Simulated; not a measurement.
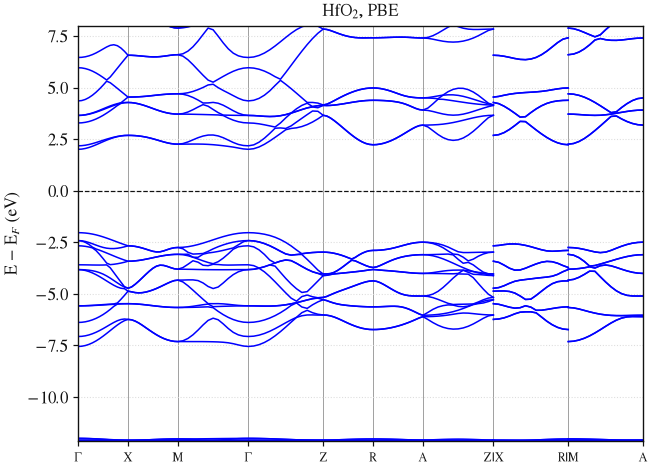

Band structure. Energies are counted from the Fermi level.

Question: Which Bravais lattice do the labels of the path belong to?

Answer: A primitive tetragonal lattice: the path Γ–X–M–Γ–Z–R–A–Z|X–R|M–A runs through the special points of its Brillouin zone.

System: rutile-type HfO$_{2}$, space group P4_2/mnm (No. 136), 6 atoms in the cell.

Space group P4_2/mnm (No. 136). a = 4.814 Å, b = 4.814 Å, c = 3.205 Å, α = 90.00°, β = 90.00°, γ = 90.00°
```
atom  site  symmetry       x       y       z
  Hf    2a      m.mm  0.5000  0.5000  0.5000
   O    4f      m.2m  0.8050  0.1950  0.5000
```

Computed with an electronic-structure code: PBE, built-in PAW, no spin polarisation, no spin-orbit coupling, 6×6×8 k mesh, 420 eV cutoff, Fermi-Dirac smearing of 0.05 eV.

Question: Read off the fundamental gap and say whether it is direct.

Answer: The material is gapped. The gap along this path is 4.04 eV and direct: both edges lie at Γ.

Question: What are the direct gaps at Z, M and R?

Answer: The direct gaps are 6.63 eV at Z, 5.01 eV at M and 5.12 eV at R.

Question: How many bands meet at the valence-band top?

Answer: The top valence level at Γ is a single band, not degenerate (spin aside).

Question: How much do the top valence band and the lowest conduction band disperse along the path?

Answer: The top valence band spans 1.3 eV and the lowest conduction band 1.6 eV.

Spin-orbit coupling is left out, which matters for Hf. LDA, GGA and most meta-GGA functionals understate gaps. The cell is at 9 GPa in this functional. The usual form of HfO2 is monoclinic.

Run time: the PBE band structure behind this (6 atoms in its input) took 21 s of wall time on 2 threads of Arm Neoverse N1, with a peak memory of 0.48 GiB. The command was `dft run input.yaml --threads 2 --pin off --max-ram 5632MiB --backend cpu --events-out ev --progress --plain --runs-dir out`. The host was shared, so the time is rough. The program was a development build.
